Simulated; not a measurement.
Input of the run:

```yaml
crystal:
  lattice:
    - [4.26, 0.0, 0.0]
    - [0.0, 4.26, 0.0]
    - [0.0, 0.0, 4.26]
  atoms:
    - { symbol: Cu, position: [0.75, 0.25, 0.75] }
    - { symbol: Cu, position: [0.75, 0.75, 0.25] }
    - { symbol: Cu, position: [0.25, 0.75, 0.75] }
    - { symbol: Cu, position: [0.25, 0.25, 0.25] }
    - { symbol: O, position: [0.5, 0.5, 0.5] }
    - { symbol: O, position: [0.0, 0.0, 0.0] }
hamiltonian:
  xc: pbesol
  pseudopotentials: { kind: paw }
kpoints:
  mp_grid: { grid: [6, 6, 6] }
  band_path:
    path:
      - [[0.0, 0.0, 0.0], [0.0, 0.5, 0.0], [0.5, 0.5, 0.0], [0.0, 0.0, 0.0], [0.5, 0.5, 0.5], [0.0, 0.5, 0.0]]
      - [[0.5, 0.5, 0.0], [0.5, 0.5, 0.5]]
    npoints: 14
scf:
  occupations: { method: fermi_dirac, width: 0.05 }
  n_extra_bands: 15
output:
  forces: true
  stress: true
  eigenvalues: true
  fatbands: true
```

System: Cu2O, space group Pn-3m, 6 atoms in the cell.

PBEsol, built-in PAW, no spin polarisation, no spin-orbit coupling, 6×6×6 k mesh, 420 eV cutoff, Fermi-Dirac smearing of 0.05 eV.

Predict the main features of the band structure. The path is Γ–X–M–Γ–R–X|M–R.

The material is gapped. The gap along this path is 0.50 eV and direct: both edges lie at Γ. Three bands meet at the valence-band top at Γ: it is triply degenerate (spin aside). The top valence band spans 0.7 eV and the lowest conduction band 1.9 eV. The direct gaps are 2.62 eV at X, 0.50 eV at Γ and 2.51 eV at M.

The PAW data sets were made with another functional. LDA, GGA and most meta-GGA functionals understate gaps. The cell is at −3 GPa in this functional.

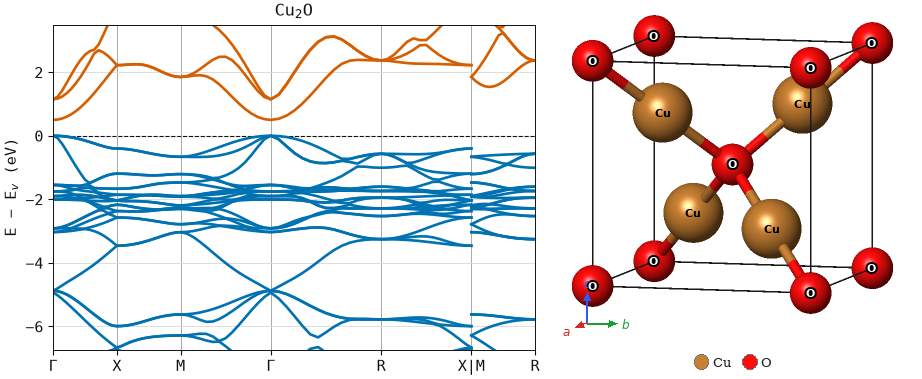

Band structure, beside the structure. Energies are counted from the top of the valence band.

Time and hardware: a run of the PBEsol band structure behind this (6 atoms in its input) needed 15 s on one thread of Intel Xeon at 2.3 GHz, with a peak memory of 0.45 GiB. Command: `dft run input.yaml --threads 1 --pin off --max-ram 3584MiB --backend cpu --events-out ev --progress --plain --runs-dir out`. The host was shared with other jobs. The program was a development build.
